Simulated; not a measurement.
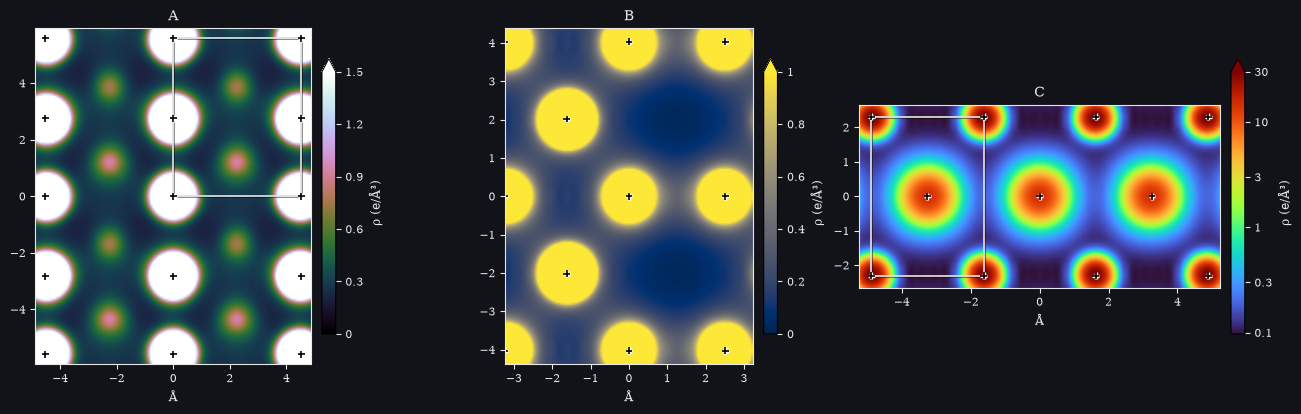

The valence pseudo-density of 3 systems, each on a plane through atoms (crosses mark nuclei in the plane).

Computed with an electronic-structure code, DFT r2SCAN, scalar-relativistic, plane waves, PAW.

System 1: Ga2Cu, the (11̄0) plane of the conventional cell. Space group P4/mmm; started from the Ga2Cu prototype; computed pressure about −3 GPa in this cell; computed without spin polarisation.

```yaml
crystal:
  lattice:
    - [2.84838, 0.00000, 0.00000]
    - [0.00000, 2.84838, 0.00000]
    - [0.00000, 0.00000, 5.76389]
  atoms:
    - { symbol: Ga, position: [0.50000, 0.50000, 0.28172] }
    - { symbol: Ga, position: [0.50000, 0.50000, 0.71828] }
    - { symbol: Cu, position: [0.00000, 0.00000, 0.00000] }
```

System 2: NbRh, the (011̄) plane of the conventional cell. Space group Pmma; started from the NbRh prototype; computed pressure about 8 GPa in this cell; computed without spin polarisation.

```xyz
4
Lattice="4.5229 0.0000 0.0000 0.0000 2.7871 0.0000 0.0000 0.0000 4.8389" Properties=species:S:1:pos:R:3 pbc="T T T"
Nb    1.1307    0.0000    0.9567
Nb    3.3922    0.0000    3.8823
Rh    1.1307    1.3935    3.3329
Rh    3.3922    1.3935    1.5061
```

System 3: MgAu, the (011) plane of the conventional cell. Space group Pm-3m; started from the MgAu prototype; computed without spin polarisation.

```xyz
2
Lattice="3.2590 0.0000 0.0000 0.0000 3.2590 0.0000 0.0000 0.0000 3.2590" Properties=species:S:1:pos:R:3 pbc="T T T"
Mg    1.6295    1.6295    1.6295
Au    0.0000    0.0000    0.0000
```

### Match each panel to its system.

Panel A is system 2, NbRh: the plane holds Nb and Rh. Panel B is system 1, Ga2Cu: the plane holds Ga and Cu. Ga–Ga (2.52 Å): the density is about 0.38 e/Å³ at the midpoint. Panel C is system 3, MgAu: the plane holds Mg and Au. Mg–Au (2.82 Å): ρ at the midpoint is about 0.23 e/Å³, with its minimum of 0.14 e/Å³ about 1.1 Å from Mg.

Time and hardware: 3 timed runs behind this (r2SCAN single point; inputs of 2 to 4 atoms) took 4.4 to 32 s of wall time each, on 4 threads of Arm Neoverse V1 or Intel Xeon Platinum 8375C (Ice Lake). Launch command: `dft run input.yaml --threads 4 --pin off --max-ram 9216MiB --backend cpu --events-out ev --progress --plain --runs-dir out`. The hosts were shared with other jobs. The program was a development build.
